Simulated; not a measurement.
System: Bi on Hf in HfSiO₄.

Starting cell:
```
CELL_PARAMETERS angstrom
-3.32250 3.32250 3.00750
3.32250 -3.32250 3.00750
3.32250 3.32250 -3.00750
ATOMIC_POSITIONS crystal
Hf 0.00000 0.00000 0.00000
Hf 0.75000 0.25000 0.50000
Si 0.25000 0.75000 0.50000
Si 0.50000 0.50000 0.00000
O 0.13470 0.31890 0.81580
O 0.06890 0.75310 0.68420
O 0.06890 0.38470 0.31580
O 0.50310 0.31890 0.18420
O 0.68110 0.49690 0.81580
O 0.61530 0.93110 0.68420
O 0.24690 0.93110 0.31580
O 0.68110 0.86530 0.18420
```

Method: plane-wave DFT with PAW datasets, no spin-orbit coupling: charge states of a defect in a supercell, each relaxed, energies with the Fermi level at the host's valence band top, point-charge and alignment terms added, levels over that top; states with a carrier in a band of the host get no energy and no level, and a charge is named only where none of them lies lower; host gap over the whole zone. Level: PBE.

| setting | value |
| --- | --- |
| host atoms in supercell | 36 |
| wave cutoff | 420 eV |
| k mesh | 2×2×2 |
| k shift | (0, 0, 0) (mesh steps) |
| xc grid | 2 |
| gaussian smearing | 0.02 eV |
| start displacement | 0 Å |
| electrons started on | no chosen atoms |
| host gap | 5.309 eV |

What does the calculation give for the formation energy of each charge state against the Fermi level?

The stable charge changes at 1.81 eV (0/−1) above the valence band top. Of the charges run, the lowest is 0 at the valence band top, −1 at mid-gap and −1 at the conduction band bottom, 5.31 eV higher. With the Fermi level at mid-gap the formation energy is 7.8 eV against the elements' standard states.

| charge | formation energy with the Fermi level at the valence band top (eV) |
| --- | --- |
| 0 | 8.62 |
| −1 | 10.43 |

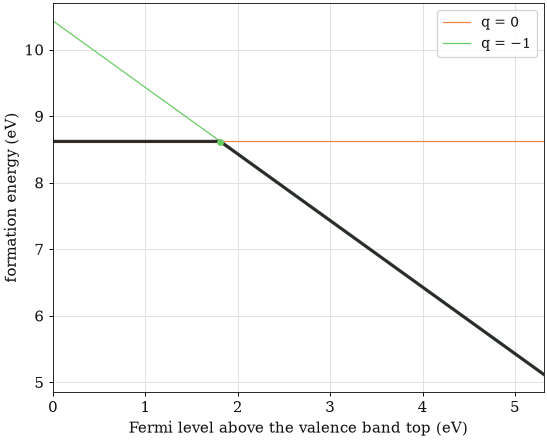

The thick line follows the lowest charge state; the axis spans the host's computed gap.

Caveats: fractional moment from partly filled bands; no random start, atoms held to the supercell's symmetry; small supercell.

Wall time of the runs with 36 atoms in the input: PBE single point, 3.5 s; PBE relaxation (2 runs), 27 to 59 s each. They ran on 8 threads of Arm Neoverse V1. Launch command: `dft run input.yaml --threads 8 --pin off --max-ram 16384MiB --backend cpu --events-out ev --progress --plain --runs-dir out`. The times give a sense of scale, and aren't a controlled comparison. The machines were shared, and the program was a development build.
